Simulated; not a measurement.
## Run report: Mo$_{5}$Si, geometry relaxation (part 1 of 2)

System: Mo$_{5}$Si (slab, 6 atoms in the cell).
Method: DFT LDA, scalar-relativistic, plane waves, PAW, no spin polarisation.

The structure derives from an entry of the Crystallography Open Database. The input holds or restrains some coordinates.

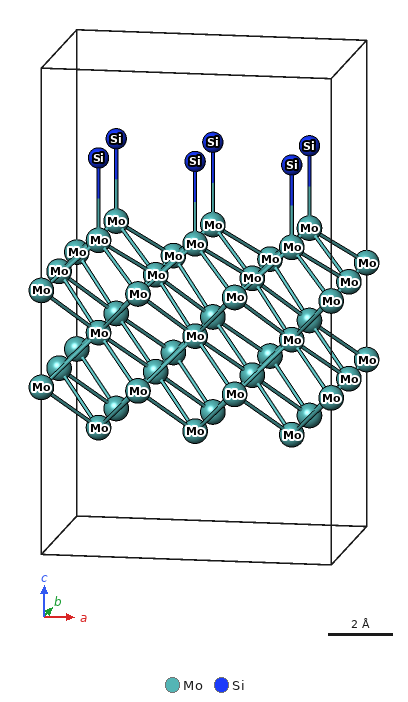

Figure 1. The starting structure (ball-and-stick view of the 3 × 2 repeat of the cell, with the vacuum cut short, seen slightly off an axis). An atom can appear more than once, as a periodic image.

## Input file
```yaml
crystal:
  lattice:
    - [3.1113246204, 0.0, 0.0]
    - [0.0, 3.1113246204, 0.0]
    - [0.0, 0.0, 25.2226492409]
  atoms:
    - { symbol: Mo, position: [0.5, 0.5, 0.3369986998] }
    - { symbol: Mo, position: [0.0, 0.0, 0.398675897] }
    - { symbol: Mo, position: [0.5, 0.5, 0.4587746558] }
    - { symbol: Mo, position: [0.0, 0.0, 0.522861545] }
    - { symbol: Mo, position: [0.5, 0.5, 0.5771433068] }
    - { symbol: Si, position: [0.5, 0.5, 0.6826040764] }
basis:
  ecutwfc: 420
kpoints:
  mp_grid: { grid: [9, 9, 1] }
hamiltonian:
  xc: lda
scf:
  occupations: { method: gaussian, width: 0.1 }
output:
  forces: true
  eigenvalues: true
  write_density: true
  write_potential: true
  elf: true
  volumetric_format: npy
relax:
  adjacent_minimum: "off"
  f_tol: 0.03
  max_steps: 70
  constraints: [{ sites: [0, 1] }]
efield:
  axis: 3
  dipole_correction: true
```

Run as:
```bash
dft run input.yaml --threads 1 --pin off --max-ram 2560MiB --backend cpu --events-out ev --progress --plain --runs-dir out
```

## The program's output
```
Engine: dft, aarch64-unknown-linux-gnu
Pseudopotentials: kind: paw
Pseudopotential: Mo, paw, valence charge 14, recommended cutoff 420 eV (normal), Mo.paw
Pseudopotential: Si, paw, valence charge 4, recommended cutoff 420 eV (normal), Si.paw
Functional definition: SPW92
  exchange = slater_x
  correlation = pw_c
Crystal: 6 atoms, lattice volume = 244.164 Å³
Basis set: ecut = 420 eV, 4821 PW (Γ)
Bands: 45, of which v1, the nominal top of the filled ones, is band 37 counted from 1 (36 counted from 0)
Symmetry: 8 space group operations
Space group: P4mm (ITA 99), of the structure as read, at distance tolerance 6.3e-5 Å
k-points: 15 of 81
Non-local potential: Mo, projectors of the file, l = 0: 3, l = 1: 2, l = 2: 2, l = 3: 1
Non-local potential: Si, projectors of the file, l = 0: 2, l = 1: 2, l = 2: 2
PAW form: soft (Blöchl's): semilocal exchange-correlation on the pseudo side does not see the compensation charge
PAW frozen core: Mo, regenerated for the run's functional, and the local potential with it (the file was generated under x = pbe(κ = 0.804, μ = 0.2195149727645171), c = pbe(β = 0.06672455060314922))
PAW frozen core: Si, regenerated for the run's functional, and the local potential with it (the file was generated under x = pbe(κ = 0.804, μ = 0.2195149727645171), c = pbe(β = 0.06672455060314922))
PAW one-centre angular grid: Mo, 590 points (default); XC on 64 Gauss nodes
PAW one-centre angular grid: Si, 110 points (default); XC on 64 Gauss nodes
Initial density: superposition of atomic densities (neutral atoms: chi_scale 0, normalization atom), corrected by the library's trained network
Initial wavefunctions: pseudopotential atomic-orbital guess
Functional: x = slater, c = lda
SCF iter   1: F=—  HF=-24817.637523 eV  |F-HF|=—  |Δ(HF+E_count)|=         —  Δρ=9.44e-3  dr2=1.71e0  ethr=1.77e-3  p=-0.040 e·Å  D=-3.00e-2 V/Å  ΔV_dip=0.76 eV  dr2_dipole=4.90e-1  V_vac-E_F(+/−)=5.07/4.32 eV  ⟨swp⟩=8.6  Hψ=3289  notcnv=0
efield: sawtooth ramp at fractional position 0.9598 (placed from the atoms, in the widest stretch of the axis that holds none; the zero of the levels goes with the place), width 0.1000; the density the first Hamiltonian is built on has a dipole p = -0.040 e·Å; the dipole correction subtracts the counter field D = -3.00e-2 V/Å, which shifts the + side's vacuum level by +0.76 eV against the − side's; the planar-averaged density in the ramp window peaks in size at 1.3e-5 e/Å³
preconditioner: auto → LDOS  [metal: Δε(μ)=0.013 eV  Ē_g=3.977 eV  σ=0.100 eV  W_gap=0.07  n_scr=44 (ndim 8)  ℏωp=13.9 eV  f_vac=0.510  D(μ)=8.02/eV (n_scr^D=62)  β→1.0]
SCF iter   2: F=—  HF=-24817.580348 eV  |F-HF|=—  |Δ(HF+E_count)|=   5.72e-2  Δρ=3.65e-3  dr2=5.99e-2  ethr=1.77e-3  p=-0.042 e·Å  D=-3.14e-2 V/Å  ΔV_dip=0.79 eV  dr2_dipole=5.55e-4  V_vac-E_F(+/−)=5.07/4.28 eV  ⟨swp⟩=1.8  Hψ=824  notcnv=0  defer=12
SCF iter   3: F=—  HF=-24817.574128 eV  |F-HF|=—  |Δ(HF+E_count)|=   6.22e-3  Δρ=1.61e-3  dr2=1.19e-2  ethr=8.10e-5  p=-0.046 e·Å  D=-3.40e-2 V/Å  ΔV_dip=0.86 eV  dr2_dipole=2.59e-4  V_vac-E_F(+/−)=5.13/4.28 eV  ⟨swp⟩=2.0  Hψ=930  notcnv=0  defer=22
SCF iter   4: F=—  HF=-24817.572978 eV  |F-HF|=—  |Δ(HF+E_count)|=   1.15e-3  Δρ=4.16e-4  dr2=2.29e-3  ethr=1.61e-5  p=-0.046 e·Å  D=-3.37e-2 V/Å  ΔV_dip=0.85 eV  dr2_dipole=2.55e-4  V_vac-E_F(+/−)=5.14/4.29 eV  ⟨swp⟩=2.3  Hψ=872  notcnv=0  defer=17
SCF iter   5: F=—  HF=-24817.572853 eV  |F-HF|=—  |Δ(HF+E_count)|=   1.25e-4  Δρ=1.30e-4  dr2=1.56e-4  ethr=3.09e-6  p=-0.046 e·Å  D=-3.37e-2 V/Å  ΔV_dip=0.85 eV  dr2_dipole=1.53e-7  V_vac-E_F(+/−)=5.15/4.30 eV  ⟨swp⟩=2.0  Hψ=858  notcnv=0  defer=16
SCF iter   6: F=—  HF=-24817.572855 eV  |F-HF|=—  |Δ(HF+E_count)|=   2.16e-6  Δρ=5.53e-5  dr2=3.14e-5  ethr=2.10e-7  p=-0.045 e·Å  D=-3.36e-2 V/Å  ΔV_dip=0.85 eV  dr2_dipole=1.00e-5  V_vac-E_F(+/−)=5.15/4.30 eV  ⟨swp⟩=2.1  Hψ=878  notcnv=0  defer=16
SCF iter   7: F=-24817.572852 eV  HF=-24817.572855 eV  |F-HF|=2.98e-6  |Δ(HF+E_count)|=   5.37e-7  Δρ=1.27e-5  dr2=3.06e-6  ethr=3.04e-8  p=-0.045 e·Å  D=-3.35e-2 V/Å  ΔV_dip=0.85 eV  dr2_dipole=1.39e-6  V_vac-E_F(+/−)=5.15/4.31 eV  ⟨swp⟩=21.5  Hψ=6659  notcnv=0
SCF 1 converged in 7 iterations: F = -24817.572852 eV  dr2 = 3.06e-6
  greatest PAW one-centre occupation: 0.999 electrons in one spin orbital (limit 2), on the Mo atom at site 3 (counted from 0), in its partial waves of l = 0
relax step   1: F+E_penalty+E_count = -24817.57285180 eV  Δ(F+E_penalty+E_count) = +0.000e0 eV  max|allowed force component| = 1.856e0 eV/Å  Δτ_max = 0.0000 Å  (7 SCF iters, dr2 threshold 2.25e-5 eV, accepted)
Initial density: handed on by an earlier stage of this run
Initial wavefunctions: those handed on with the density
iter 1 solved again at ethr=2.32e-3 eV; its pass at ethr=3.10e-3 eV (dr2=1.72e0 eV) is discarded
SCF iter   1: F=—  HF=-24817.904587 eV  |F-HF|=—  |Δ(HF+E_count)|=         —  Δρ=1.09e-2  dr2=1.82e0  ethr=2.32e-3  p=-0.045 e·Å  D=-3.35e-2 V/Å  ΔV_dip=0.85 eV  dr2_dipole=4.42e-1  V_vac-E_F(+/−)=5.20/4.35 eV  ⟨swp⟩=1.1  Hψ=2387  notcnv=0  defer=19
efield: sawtooth ramp at fractional position 0.9598 (handed on by an earlier solve), width 0.1000; the density the first Hamiltonian is built on has a dipole p = -0.045 e·Å; the dipole correction subtracts the counter field D = -3.35e-2 V/Å, which shifts the + side's vacuum level by +0.85 eV against the − side's; the planar-averaged density in the ramp window peaks in size at 1.1e-6 e/Å³
preconditioner: auto → LDOS  [metal: Δε(μ)=0.011 eV  Ē_g=3.983 eV  σ=0.100 eV  W_gap=0.06  n_scr=44 (ndim 8)  ℏωp=13.9 eV  f_vac=0.517  D(μ)=8.16/eV (n_scr^D=62)  β→1.0]
SCF iter   2: F=—  HF=-24817.847723 eV  |F-HF|=—  |Δ(HF+E_count)|=   5.69e-2  Δρ=8.19e-3  dr2=4.30e-1  ethr=2.32e-3  p=-0.041 e·Å  D=-3.03e-2 V/Å  ΔV_dip=0.77 eV  dr2_dipole=8.68e-2  V_vac-E_F(+/−)=5.12/4.35 eV  ⟨swp⟩=2.3  Hψ=1022  notcnv=0  defer=19
SCF iter   3: F=—  HF=-24817.798700 eV  |F-HF|=—  |Δ(HF+E_count)|=   4.90e-2  Δρ=2.81e-3  dr2=1.07e-1  ethr=5.81e-4  p=-0.050 e·Å  D=-3.71e-2 V/Å  ΔV_dip=0.94 eV  dr2_dipole=1.53e-2  V_vac-E_F(+/−)=5.28/4.34 eV  ⟨swp⟩=2.7  Hψ=1180  notcnv=0  defer=22
SCF iter   4: F=—  HF=-24817.791023 eV  |F-HF|=—  |Δ(HF+E_count)|=   7.68e-3  Δρ=1.01e-3  dr2=1.64e-2  ethr=1.45e-4  p=-0.048 e·Å  D=-3.57e-2 V/Å  ΔV_dip=0.90 eV  dr2_dipole=4.03e-3  V_vac-E_F(+/−)=5.24/4.34 eV  ⟨swp⟩=2.0  Hψ=865  notcnv=0  defer=22
SCF iter   5: F=—  HF=-24817.790092 eV  |F-HF|=—  |Δ(HF+E_count)|=   9.31e-4  Δρ=2.36e-4  dr2=1.63e-3  ethr=2.22e-5  p=-0.048 e·Å  D=-3.55e-2 V/Å  ΔV_dip=0.89 eV  dr2_dipole=4.80e-4  V_vac-E_F(+/−)=5.24/4.35 eV  ⟨swp⟩=1.9  Hψ=804  notcnv=0  defer=22
SCF iter   6: F=-24817.789985 eV  HF=-24817.789999 eV  |F-HF|=1.34e-5  |Δ(HF+E_count)|=   9.30e-5  Δρ=5.80e-5  dr2=1.88e-5  ethr=1.35e-7  p=-0.047 e·Å  D=-3.52e-2 V/Å  ΔV_dip=0.89 eV  dr2_dipole=1.91e-7  V_vac-E_F(+/−)=5.23/4.35 eV  ⟨swp⟩=22.5  Hψ=7787  notcnv=0
SCF 2 converged in 6 iterations: F = -24817.789985 eV  dr2 = 1.88e-5
relax step   2: F+E_penalty+E_count = -24817.78998533 eV  Δ(F+E_penalty+E_count) = -2.171e-1 eV  max|allowed force component| = 6.462e-1 eV/Å  Δτ_max = 0.1939 Å  (6 SCF iters, dr2 threshold 1.00e-4 eV, accepted)
iter 1 solved again at ethr=4.15e-4 eV; its pass at ethr=3.10e-3 eV (dr2=3.07e-1 eV) is discarded
SCF iter   1: F=—  HF=-24817.824449 eV  |F-HF|=—  |Δ(HF+E_count)|=         —  Δρ=6.01e-3  dr2=2.96e-1  ethr=4.15e-4  p=-0.047 e·Å  D=-3.52e-2 V/Å  ΔV_dip=0.89 eV  dr2_dipole=4.48e-2  V_vac-E_F(+/−)=5.24/4.35 eV  ⟨swp⟩=1.5  Hψ=2176  notcnv=0  defer=24
efield: sawtooth ramp at fractional position 0.9598 (handed on by an earlier solve), width 0.1000; the density the first Hamiltonian is built on has a dipole p = -0.047 e·Å; the dipole correction subtracts the counter field D = -3.52e-2 V/Å, which shifts the + side's vacuum level by +0.89 eV against the − side's; the planar-averaged density in the ramp window peaks in size at 3.9e-6 e/Å³
preconditioner: auto → LDOS  [metal: Δε(μ)=0.007 eV  Ē_g=3.998 eV  σ=0.100 eV  W_gap=0.04  n_scr=44 (ndim 8)  ℏωp=13.9 eV  f_vac=0.518  D(μ)=6.83/eV (n_scr^D=46)  β→1.0]
SCF iter   2: F=—  HF=-24817.805516 eV  |F-HF|=—  |Δ(HF+E_count)|=   1.89e-2  Δρ=3.04e-3  dr2=5.43e-2  ethr=4.01e-4  p=-0.048 e·Å  D=-3.57e-2 V/Å  ΔV_dip=0.90 eV  dr2_dipole=7.90e-3  V_vac-E_F(+/−)=5.25/4.35 eV  ⟨swp⟩=2.3  Hψ=916  notcnv=0  defer=24
SCF iter   3: F=—  HF=-24817.801247 eV  |F-HF|=—  |Δ(HF+E_count)|=   4.27e-3  Δρ=1.83e-3  dr2=1.94e-2  ethr=7.33e-5  p=-0.046 e·Å  D=-3.43e-2 V/Å  ΔV_dip=0.87 eV  dr2_dipole=4.57e-4  V_vac-E_F(+/−)=5.21/4.34 eV  ⟨swp⟩=2.9  Hψ=1096  notcnv=0  defer=24
SCF iter   4: F=—  HF=-24817.799567 eV  |F-HF|=—  |Δ(HF+E_count)|=   1.68e-3  Δρ=5.68e-4  dr2=1.69e-3  ethr=2.62e-5  p=-0.046 e·Å  D=-3.43e-2 V/Å  ΔV_dip=0.86 eV  dr2_dipole=6.63e-5  V_vac-E_F(+/−)=5.20/4.34 eV  ⟨swp⟩=2.0  Hψ=830  notcnv=0  defer=24
SCF iter   5: F=—  HF=-24817.799312 eV  |F-HF|=—  |Δ(HF+E_count)|=   2.55e-4  Δρ=1.55e-4  dr2=2.14e-4  ethr=2.28e-6  p=-0.047 e·Å  D=-3.45e-2 V/Å  ΔV_dip=0.87 eV  dr2_dipole=1.59e-5  V_vac-E_F(+/−)=5.21/4.34 eV  ⟨swp⟩=2.2  Hψ=976  notcnv=0  defer=24
SCF iter   6: F=-24817.799291 eV  HF=-24817.799298 eV  |F-HF|=6.61e-6  |Δ(HF+E_count)|=   1.48e-5  Δρ=3.53e-5  dr2=8.05e-6  ethr=3.53e-8  p=-0.047 e·Å  D=-3.46e-2 V/Å  ΔV_dip=0.87 eV  dr2_dipole=9.70e-8  V_vac-E_F(+/−)=5.21/4.34 eV  ⟨swp⟩=20.6  Hψ=7340  notcnv=0
SCF 3 converged in 6 iterations: F = -24817.799291 eV  dr2 = 8.05e-6
relax step   3: F+E_penalty+E_count = -24817.79929092 eV  Δ(F+E_penalty+E_count) = -9.306e-3 eV  max|allowed force component| = 1.798e-1 eV/Å  Δτ_max = 0.0867 Å  (6 SCF iters, dr2 threshold 2.61e-5 eV, accepted)
SCF iter   1: F=—  HF=-24817.810762 eV  |F-HF|=—  |Δ(HF+E_count)|=         —  Δρ=3.12e-3  dr2=6.00e-2  ethr=1.68e-3  p=-0.047 e·Å  D=-3.46e-2 V/Å  ΔV_dip=0.87 eV  dr2_dipole=4.89e-3  V_vac-E_F(+/−)=5.20/4.33 eV  ⟨swp⟩=2.7  Hψ=1151  notcnv=0  defer=22
efield: sawtooth ramp at fractional position 0.9598 (handed on by an earlier solve), width 0.1000; the density the first Hamiltonian is built on has a dipole p = -0.047 e·Å; the dipole correction subtracts the counter field D = -3.46e-2 V/Å, which shifts the + side's vacuum level by +0.87 eV against the − side's; the planar-averaged density in the ramp window peaks in size at 1.7e-6 e/Å³
preconditioner: auto → LDOS  [metal: Δε(μ)=0.006 eV  Ē_g=3.981 eV  σ=0.100 eV  W_gap=0.03  n_scr=44 (ndim 8)  ℏωp=13.9 eV  f_vac=0.517  D(μ)=6.96/eV (n_scr^D=54)  β→1.0]
SCF iter   2: F=—  HF=-24817.806206 eV  |F-HF|=—  |Δ(HF+E_count)|=   4.56e-3  Δρ=1.32e-3  dr2=9.96e-3  ethr=8.10e-5  p=-0.047 e·Å  D=-3.52e-2 V/Å  ΔV_dip=0.89 eV  dr2_dipole=8.26e-4  V_vac-E_F(+/−)=5.22/4.33 eV  ⟨swp⟩=2.0  Hψ=1050  notcnv=0  defer=23
SCF iter   3: F=—  HF=-24817.804922 eV  |F-HF|=—  |Δ(HF+E_count)|=   1.28e-3  Δρ=6.54e-4  dr2=2.13e-3  ethr=1.35e-5  p=-0.047 e·Å  D=-3.50e-2 V/Å  ΔV_dip=0.88 eV  dr2_dipole=2.70e-4  V_vac-E_F(+/−)=5.21/4.33 eV  ⟨swp⟩=2.7  Hψ=1165  notcnv=0  defer=23
SCF iter   4: F=—  HF=-24817.804575 eV  |F-HF|=—  |Δ(HF+E_count)|=   3.47e-4  Δρ=1.62e-4  dr2=1.91e-4  ethr=2.87e-6  p=-0.048 e·Å  D=-3.53e-2 V/Å  ΔV_dip=0.89 eV  dr2_dipole=3.25e-5  V_vac-E_F(+/−)=5.22/4.33 eV  ⟨swp⟩=2.8  Hψ=1067  notcnv=0  defer=23
SCF iter   5: F=—  HF=-24817.804553 eV  |F-HF|=—  |Δ(HF+E_count)|=   2.21e-5  Δρ=4.30e-5  dr2=2.56e-5  ethr=2.59e-7  p=-0.048 e·Å  D=-3.52e-2 V/Å  ΔV_dip=0.89 eV  dr2_dipole=4.16e-6  V_vac-E_F(+/−)=5.22/4.33 eV  ⟨swp⟩=2.3  Hψ=1105  notcnv=0  defer=23
SCF iter   6: F=-24817.804552 eV  HF=-24817.804552 eV  |F-HF|=2.80e-7  |Δ(HF+E_count)|=   9.25e-7  Δρ=1.06e-5  dr2=6.13e-7  ethr=3.38e-9  p=-0.047 e·Å  D=-3.52e-2 V/Å  ΔV_dip=0.89 eV  dr2_dipole=1.88e-8  V_vac-E_F(+/−)=5.22/4.33 eV  ⟨swp⟩=19.2  Hψ=6837  notcnv=0
SCF 4 converged in 6 iterations: F = -24817.804552 eV  dr2 = 6.13e-7
relax step   4: F+E_penalty+E_count = -24817.80455213 eV  Δ(F+E_penalty+E_count) = -5.261e-3 eV  max|allowed force component| = 4.535e-2 eV/Å  Δτ_max = 0.0476 Å  (6 SCF iters, dr2 threshold 2.50e-6 eV, accepted)
SCF iter   1: F=—  HF=-24817.804701 eV  |F-HF|=—  |Δ(HF+E_count)|=         —  Δρ=3.11e-4  dr2=5.51e-4  ethr=1.25e-5  p=-0.047 e·Å  D=-3.52e-2 V/Å  ΔV_dip=0.89 eV  dr2_dipole=2.00e-5  V_vac-E_F(+/−)=5.22/4.33 eV  ⟨swp⟩=2.0  Hψ=1111  notcnv=0  defer=1
efield: sawtooth ramp at fractional position 0.9598 (handed on by an earlier solve), width 0.1000; the density the first Hamiltonian is built on has a dipole p = -0.047 e·Å; the dipole correction subtracts the counter field D = -3.52e-2 V/Å, which shifts the + side's vacuum level by +0.89 eV against the − side's; the planar-averaged density in the ramp window peaks in size at 2.2e-6 e/Å³
preconditioner: auto → LDOS  [metal: Δε(μ)=0.008 eV  Ē_g=3.980 eV  σ=0.100 eV  W_gap=0.05  n_scr=44 (ndim 8)  ℏωp=13.9 eV  f_vac=0.517  D(μ)=6.99/eV (n_scr^D=54)  β→1.0]
SCF iter   2: F=—  HF=-24817.804658 eV  |F-HF|=—  |Δ(HF+E_count)|=   4.35e-5  Δρ=2.01e-4  dr2=2.19e-4  ethr=7.44e-7  p=-0.047 e·Å  D=-3.50e-2 V/Å  ΔV_dip=0.88 eV  dr2_dipole=5.10e-6  V_vac-E_F(+/−)=5.22/4.34 eV  ⟨swp⟩=3.1  Hψ=1223  notcnv=0  defer=1
SCF iter   3: F=—  HF=-24817.804619 eV  |F-HF|=—  |Δ(HF+E_count)|=   3.92e-5  Δρ=4.63e-5  dr2=1.98e-5  ethr=2.96e-7  p=-0.047 e·Å  D=-3.51e-2 V/Å  ΔV_dip=0.89 eV  dr2_dipole=6.98e-7  V_vac-E_F(+/−)=5.22/4.33 eV  ⟨swp⟩=2.1  Hψ=986  notcnv=0  defer=1
SCF iter   4: F=—  HF=-24817.804704 eV  |F-HF|=—  |Δ(HF+E_count)|=   8.53e-5  Δρ=9.78e-6  dr2=1.85e-6  ethr=2.68e-8  p=-0.047 e·Å  D=-3.51e-2 V/Å  ΔV_dip=0.88 eV  dr2_dipole=1.88e-7  V_vac-E_F(+/−)=5.22/4.33 eV  ⟨swp⟩=2.7  Hψ=956  notcnv=0  defer=1
SCF iter   5: F=—  HF=-24817.804704 eV  |F-HF|=—  |Δ(HF+E_count)|=   2.06e-8  Δρ=3.81e-6  dr2=1.09e-7  ethr=2.50e-9  p=-0.047 e·Å  D=-3.51e-2 V/Å  ΔV_dip=0.88 eV  dr2_dipole=1.67e-8  V_vac-E_F(+/−)=5.22/4.34 eV  ⟨swp⟩=2.0  Hψ=838  notcnv=0  defer=1
SCF iter   6: F=-24817.804704 eV  HF=-24817.804704 eV  |F-HF|=5.29e-9  |Δ(HF+E_count)|=   7.93e-9  Δρ=1.04e-6  dr2=8.09e-9  ethr=1.35e-10  p=-0.047 e·Å  D=-3.51e-2 V/Å  ΔV_dip=0.88 eV  dr2_dipole=1.20e-9  V_vac-E_F(+/−)=5.22/4.34 eV  ⟨swp⟩=15.9  Hψ=5483  notcnv=0
SCF 5 converged in 6 iterations: F = -24817.804704 eV  dr2 = 8.09e-9
relax step   5: F+E_penalty+E_count = -24817.80470385 eV  Δ(F+E_penalty+E_count) = -1.517e-4 eV  max|allowed force component| = 2.296e-3 eV/Å  Δτ_max = 0.0079 Å  (6 SCF iters, accepted)
```

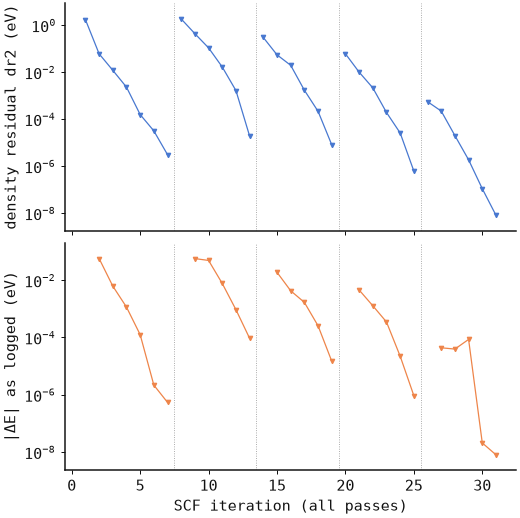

Figure 2. Convergence of the self-consistent field: density residual dr2 and size of the energy change against the SCF iteration. The dotted lines part the SCF passes of the relaxation: geometry steps, rejected trials and re-solves on a re-selected basis. The 5 passes take 6 to 7 iterations each, 31 in all.

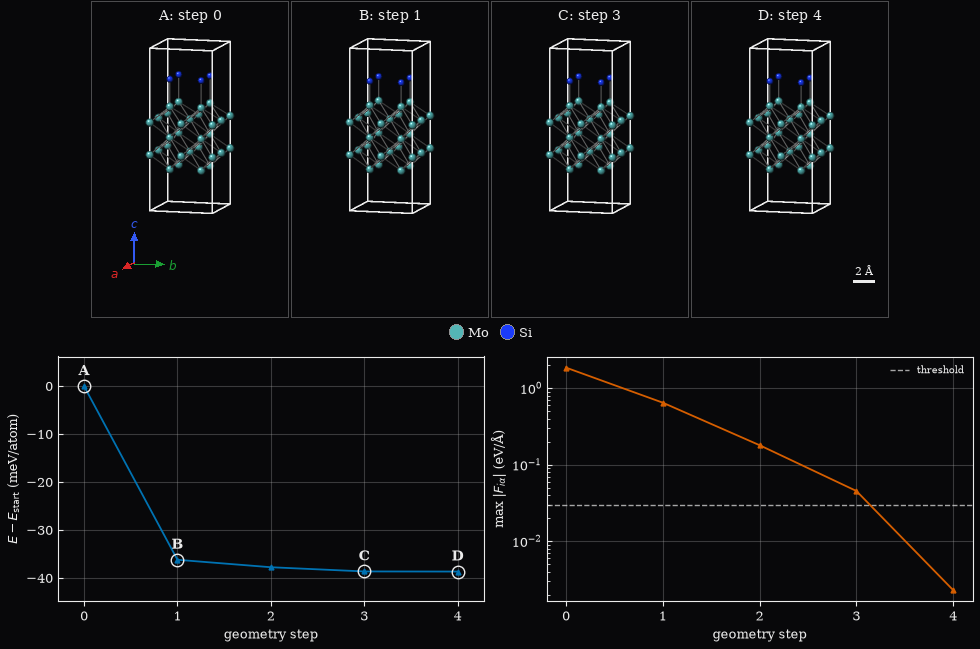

Figure 3. Frames of the restrained relaxation (ball-and-stick view of the 2 × 2 repeat of the cell, with the vacuum cut short, seen slightly off an axis) above the curves, on which the letters mark them (the first geometry is step 0 here and step 1 in the log).

The LDA relaxation behind this (6 atoms in its input) took 97 s (wall time) on one thread of Arm Neoverse V2, with a peak memory of 0.44 GiB. The host was shared, so the time is rough. The program was a development build.
